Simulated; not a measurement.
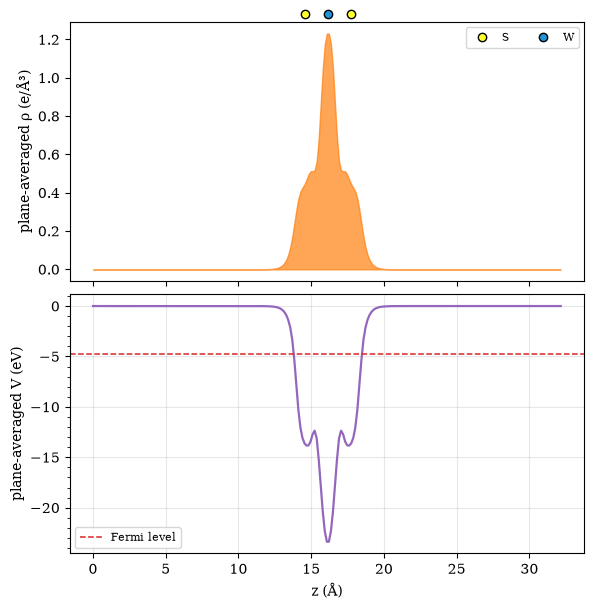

Figure 1: WS2 (slab). Plane average of the electrostatic potential energy of an electron and of the valence charge density (pseudo) across the slab. Circles mark the heights of the atoms.

Computed with DFT PBE+D3(BJ), scalar-relativistic, plane waves, PAW.

In a PAW calculation such maps are meaningful between the atoms, not at the nuclei.

```yaml
crystal:
  lattice:
    - [3.15974, 0.00000, 0.00000]
    - [-1.57987, 2.73642, 0.00000]
    - [0.00000, 0.00000, 32.29053]
  atoms:
    - { symbol: S, position: [0.33333, 0.66667, 0.45120] }
    - { symbol: W, position: [0.66667, 0.33333, 0.50001] }
    - { symbol: S, position: [0.33333, 0.66667, 0.54881] }
```

How far above the Fermi level of the calculation is the vacuum level?

4.7 eV. The slab has a gap, so where the Fermi level lies in it, or at its edge, is a convention, and this isn't a work function in the metallic sense.

How thick is the slab, and how wide the vacuum?

The outermost nuclei are 3.2 Å apart, in 3 atomic planes; the rest of the cell's height, 29.1 Å, is vacuum.

Cost: a run of the PBE+D3(BJ) cell relaxation behind this (3 atoms in its input) took 25 s of wall time on 2 threads of Arm Neoverse V1, with a peak memory of 0.5 GiB. The host was shared with other jobs. The program was a development build.
